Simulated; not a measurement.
## Run report: ZnIn₂O₄, band-structure calculation (part 2 of 2)

ZnIn₂O₄ (Fd-3m, 14 atoms in the cell); DFT, HSE06, plane waves, PAW, no spin polarisation; cutoff 420 eV, 4×4×4 k-mesh, fixed occupations. The structure derives from a Materials Project entry. The geometry comes from this level: r2SCAN.

Geometry of the input (Å; fractional positions):
```
0.0000  4.4625  4.4625
4.4625  0.0000  4.4625
4.4625  4.4625  0.0000
Zn 0.2500  0.2500  0.2500
Zn 0.0000  0.0000  0.0000
In 0.6250  0.6250  0.1250
In 0.6250  0.1250  0.6250
In 0.1250  0.6250  0.6250
In 0.6250  0.6250  0.6250
O  0.3810  0.3810  0.3810
O  0.8571  0.3810  0.3810
O  0.3810  0.8571  0.3810
O  0.3810  0.3810  0.8571
O  0.8690  0.8690  0.3929
O  0.8690  0.3929  0.8690
O  0.8690  0.8690  0.8690
O  0.3929  0.8690  0.8690
```

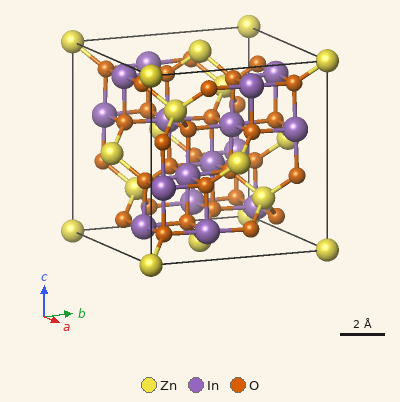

**Figure 1.** The input geometry (ball-and-stick view of the cell 4 times as large as that of the calculation, set on its symmetry axes, seen slightly off an axis). An atom can appear more than once, as a periodic image.

```
hybrid outer 2: dexx = +3.592e-6 eV, tail = 4.99e-8 eV, Δε = 4.14e-3 eV (about 7.87e-5 eV left of the loop's levels), ΔF = 4.66e-3 eV/Å (tail 7.89e-4)
NSCF: frozen V_eff on 7 k-points
hybrid SCF converged: 2 outer / 13 inner (+3 warm-up), last move |dexx| = 3.59e-6 eV, tail = 4.99e-8 eV
Stability not checked: this state was not tested for a lower state beside it, because the functional holds exact exchange (a hybrid, or Hartree-Fock), whose exchange loop this test does not read (fock_operator; see scf.lower_state_search)
Free energy (F): -33584.268384 eV
Frozen-core exchange: fock
Harris-Foulkes:  -33584.268384 eV  (|F-HF|=1.09e-10)
Internal energy: -33584.268384 eV  (E = F + TS)
E sigma→0 (E₀):  -33584.268384 eV
Fermi energy:    6.880089 eV
--- Per-component energies (eV) ---
  E_band       = -176.920736
  E_kinetic    = 2653.597993
  E_local      = -10156.814878  (includes V_loc(G=0)·N_el)
  E_nonlocal   = 3112.199348
  E_hartree    = 4044.443980
  E_xc         = -1367.076937
  E_vxc        = -991.341567  (∫ρ·V_xc dr)
  E_exx        = -369.953388  (= α·E_x^exact, valence–valence)
  E_paw        = -21583.812277  (= ΣΔE_a)
  E_vpaw       = -2143.560761  (= ΣTr[D̂ρ^β])
  E_aug_tail   = 0.018547  (compensation charges beyond the density's cutoff)
  E_ewald      = -9919.983746
  E_core_change = 3.112969  (= ΣΔE_core)
  E_smearing   = -0.000000  (= −TS)
  E_closure    = 0.000005  (closes the sum)
  Σ components = -33584.268384   (vs F -33584.268384, Δ=0.00e0)
--- Forces (eV/Å), atoms counted from 1 ---
  atom   1  Zn    -0.00000000     0.00000000     0.00000000
  atom   2  Zn    -0.00000000     0.00000000    -0.00000000
  atom   3  In     0.00000000    -0.00000000     0.00000000
  atom   4  In     0.00000000    -0.00000000    -0.00000000
  atom   5  In     0.00000000    -0.00000000    -0.00000000
  atom   6  In     0.00000000     0.00000000    -0.00000000
  atom   7  O      0.12373603     0.12373603     0.12373603
  atom   8  O      0.12373603    -0.12373603    -0.12373603
  atom   9  O     -0.12373603     0.12373603    -0.12373603
  atom  10  O     -0.12373603    -0.12373603     0.12373603
  atom  11  O      0.12373603     0.12373603    -0.12373603
  atom  12  O      0.12373603    -0.12373603     0.12373603
  atom  13  O     -0.12373603    -0.12373603    -0.12373603
  atom  14  O     -0.12373603     0.12373603     0.12373603
  max |Σ_I F_I| component: 1.53e-16 eV/Å
--- Stress (GPa, compression-positive) ---
       -0.339946      -0.000000       0.000000
       -0.000000      -0.339946       0.000000
       -0.000000      -0.000000      -0.339946
  P = ⅓ Tr σ = -0.3399 GPa (-3.399 kbar)
--- Band table (eV; the first three rows and the last of 8) ---
  k-point 0: bands = ["-12.3069", "-11.6340", "-11.6340", "-11.6340", "-11.2422", "-11.0807", "-11.0807", "-11.0807", "-6.8401", "-6.7231", "-6.7231", "-6.4333", "-6.4333", "-6.4333", "-6.4118", "-6.4118", "-6.4118", "-6.2281", "-6.2281", "-6.1552", "-6.1552", "-6.1552", "-5.9395", "-5.9395", "-5.9395", "-5.3316", "-5.3316", "-5.3316", "1.2198", "1.2198", "1.2546", "1.3377", "1.3377", "1.3377", "1.4343", "1.4343", "1.4343", "1.4870", "1.6160", "1.6160", "1.7767", "1.7767", "1.7767", "3.2095", "3.2095", "4.6304", "4.6304", "4.6304", "5.0260", "5.0260", "5.0260", "6.3548", "6.3548", "6.3548", "6.5772", "6.5772", "6.5772", "6.7652", "6.7652", "6.7652", "6.8644", "6.8644", "9.8335", "13.5237", "14.2946", "14.2946", "14.2946", "15.0965", "15.0965"]
  k-point 1: bands = ["-12.1787", "-11.6487", "-11.5763", "-11.5763", "-11.3481", "-11.1567", "-11.1567", "-11.1242", "-6.7672", "-6.6626", "-6.6626", "-6.4192", "-6.4136", "-6.3945", "-6.3945", "-6.3391", "-6.3391", "-6.2241", "-6.1991", "-6.1991", "-6.1578", "-6.1578", "-6.0070", "-6.0070", "-5.9395", "-5.4864", "-5.4864", "-5.3594", "0.9412", "1.0505", "1.1929", "1.1929", "1.2938", "1.2938", "1.4630", "1.4630", "1.5936", "1.5936", "1.6088", "2.1065", "2.1065", "2.1315", "2.4536", "3.3348", "3.3348", "4.3425", "4.5907", "4.5907", "5.0067", "5.0067", "5.1411", "5.3317", "5.9729", "6.1948", "6.1948", "6.3004", "6.3004", "6.5445", "6.5445", "6.6214", "6.8525", "6.8525", "10.9605", "13.8496", "14.7789", "14.7789", "14.7821", "15.0856", "15.7484"]
  k-point 2: bands = ["-11.9686", "-11.6324", "-11.6079", "-11.4854", "-11.4854", "-11.2655", "-11.2655", "-11.1259", "-6.6699", "-6.6119", "-6.6119", "-6.4153", "-6.3832", "-6.3423", "-6.3146", "-6.3146", "-6.2610", "-6.2610", "-6.1890", "-6.1890", "-6.1508", "-6.1508", "-6.0248", "-6.0248", "-5.9395", "-5.7174", "-5.7174", "-5.3843", "0.8198", "0.9395", "1.1683", "1.1683", "1.2771", "1.2771", "1.4989", "1.4989", "1.5638", "1.5638", "1.8529", "2.5359", "2.5597", "2.5597", "3.2406", "3.2406", "3.5934", "3.8927", "4.2204", "4.6825", "4.6825", "5.0972", "5.0972", "5.1998", "5.2827", "5.7917", "5.7917", "5.9483", "5.9483", "6.4513", "6.4546", "6.4546", "6.8801", "6.8801", "12.5919", "12.9609", "15.4029", "15.4029", "15.5038", "15.5790", "16.4383"]
  k-point 7: bands = ["-11.7354", "-11.7354", "-11.5443", "-11.5443", "-11.3694", "-11.3694", "-11.2902", "-11.2902", "-6.5224", "-6.5224", "-6.4860", "-6.4860", "-6.4700", "-6.4700", "-6.2771", "-6.2771", "-6.2314", "-6.2314", "-6.1936", "-6.1936", "-6.1175", "-6.1175", "-6.0953", "-6.0953", "-5.8454", "-5.8454", "-5.6198", "-5.6198", "0.7891", "0.7891", "1.2260", "1.2260", "1.2932", "1.2932", "1.4915", "1.4915", "1.5016", "1.5016", "2.4389", "2.4389", "3.0246", "3.0246", "3.5837", "3.5837", "3.8991", "3.8991", "4.1179", "4.1179", "4.1503", "4.1503", "5.3754", "5.3754", "5.4066", "5.4066", "5.8535", "5.8535", "6.0803", "6.0803", "6.1103", "6.1103", "6.6948", "6.6948", "13.8526", "13.8526", "14.4252", "14.4252", "16.2344", "16.2344", "17.6038"]
```

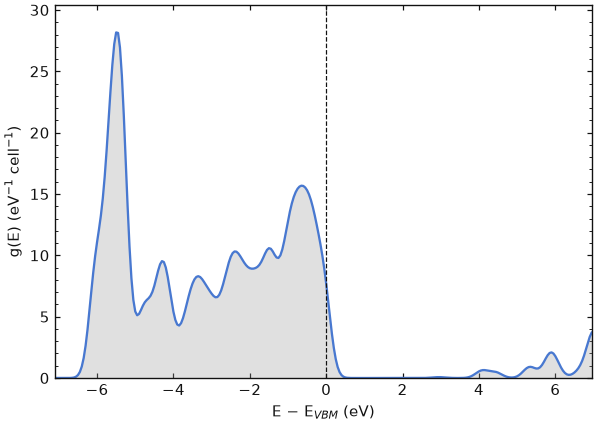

**Figure 2.** Density of states (the curve is built from the levels of the k mesh with Gaussians 0.4 eV wide, which also blur the band edges), with energies from the valence-band top. There is a gap of 2.95 eV on the k-point mesh. Small ripples come from the finite k-point mesh.

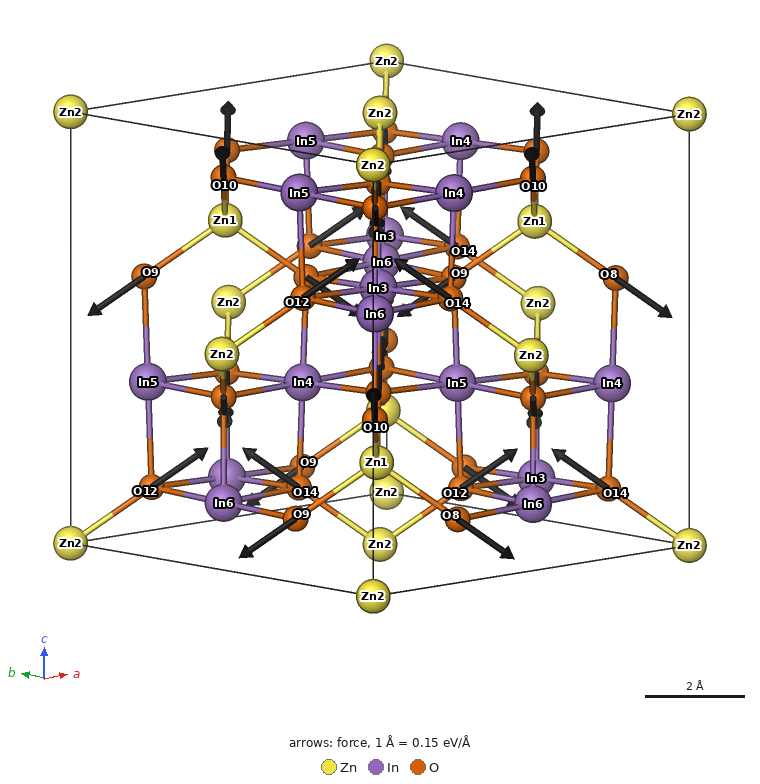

**Figure 3.** Forces on the atoms as black arrows (ball-and-stick view of the cell 4 times as large as that of the calculation, set on its symmetry axes, seen at an oblique angle; atoms are numbered from 1 in the order of the input). The largest act on all 8 O atoms (0.21 eV/Å). The geometry is not a stationary point of this energy.

## Results in brief

```csv
quantity,value
outcome,converged
space group (tolerance 0.01 Å),Fd-3m (227)
electrons treated,124
free energy,−33584.2684 eV
Fermi energy,6.880 eV
gap on the k-point mesh,2.95 eV
pressure,−0.34 GPa
largest force (length of the vector),0.214 eV/Å
hardware,"1 × NVIDIA H100 80GB HBM3, 2 threads of AMD EPYC (Zen 3), 1656 GiB of memory available, shared host"
wall time,1.8 min (CPU time 3.1 min)
peak memory,3.8 GiB
```

The program warns: the exchange loop's threshold is looser than advised for the stress; the SCF threshold is looser than advised for the printed stress.
